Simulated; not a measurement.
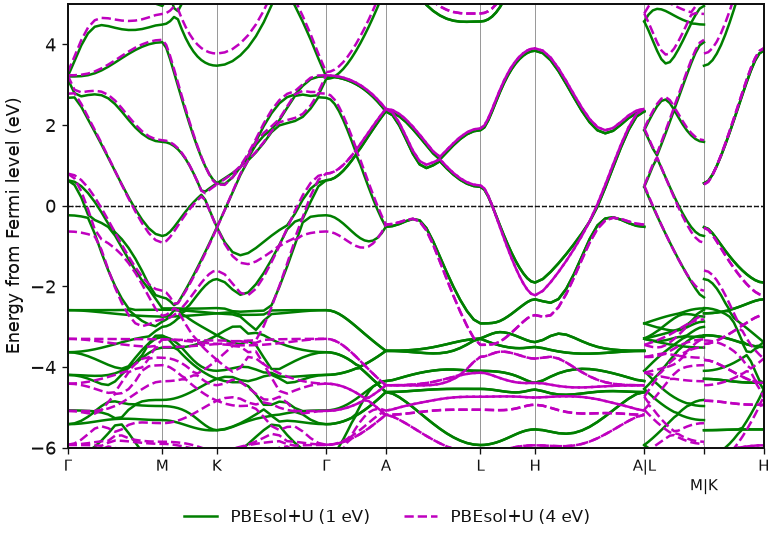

Band structures of NiAs-type PdSb, space group P6_3/mmc, 4 atoms in the cell (a = 4.075 Å, c = 5.591 Å (hexagonal axes)), by two methods on the same cell. Each is counted from its own Fermi level.

### What changes from one method to the other?

Both give a metal. Levels within 1 eV of the Fermi level differ by 0.09 eV on average and by 0.41 eV at most (between K and Γ). Filled levels 1 to 5 eV under it lie 0.55 eV higher on average in PBEsol+U (1 eV) than in PBEsol+U (4 eV).

Settings. PBEsol+U (1 eV): Pd d U = 1 eV, built-in PAW, no spin polarisation, no spin-orbit coupling, 8×8×5 k mesh, 420 eV cutoff, Fermi-Dirac smearing of 0.05 eV. PBEsol+U (4 eV): Pd d U = 4 eV, built-in PAW, no spin polarisation, no spin-orbit coupling, 8×8×5 k mesh, 420 eV cutoff, Fermi-Dirac smearing of 0.05 eV.

Spin-orbit coupling is left out, which matters for Sb. The PAW data sets were made with another functional.

Timing: of two timed runs behind this (PBEsol+U band structure; inputs of 4 atoms), the shorter needed 47 s of wall time and the longer 53 s, on one thread of Intel Xeon at 2.3 GHz. The hosts were shared with other jobs. The program was a development build.
